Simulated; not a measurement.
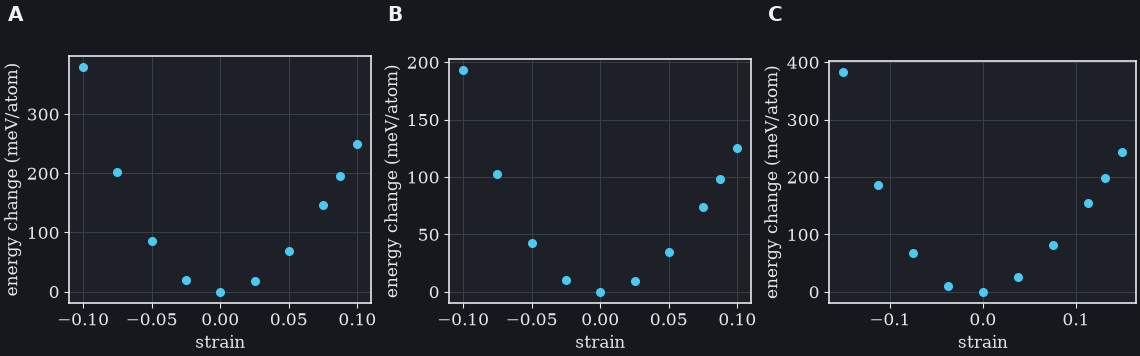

Each panel shows the energy change against strain for one of these solids: Al₂O₃, P-6m2 (No. 187), 13.0 Å³/atom, strain pattern [0, 1, 0, 0, 0, 0]; AlGaN₂, P-4m2 (No. 115), 10.6 Å³/atom, strain pattern [1, 1, 0, 0, 0, 0]; Si, P6_3/mmc (No. 194), 20.1 Å³/atom, strain pattern [0, 1, 0, 0, 0, 0].

How it was computed, with an electronic-structure code: homogeneous strain of a crystal along one Voigt pattern with engineering shear, fractional coordinates fixed, by plane-wave density functional theory with PAW datasets, free energies less that of the undisturbed cell, pressure positive in compression; scalar-relativistic. Level: LDA, no spin polarisation.

### Match the panels to the solids.

A is AlGaN₂ (energy change from 0 meV/atom to 379 meV/atom); B is Al₂O₃ (energy change from 0 meV/atom to 193 meV/atom); C is Si (energy change from 0 meV/atom to 383 meV/atom).

For Si, limits of the calculation: gap closes along the scan on a mesh chosen for the insulator; narrow smearing for a metal; reference crystal is not relaxed.

Timing: 30 of the runs behind this (LDA single point; inputs of 4 to 5 atoms) needed 3.1 to 13 s of wall time each (median 8.2 s), on one thread of Intel Xeon Platinum 8259CL (Skylake/Cascade Lake) or Intel Xeon Platinum 8488C (Sapphire Rapids). The hosts were shared with other jobs. The program was a development build.
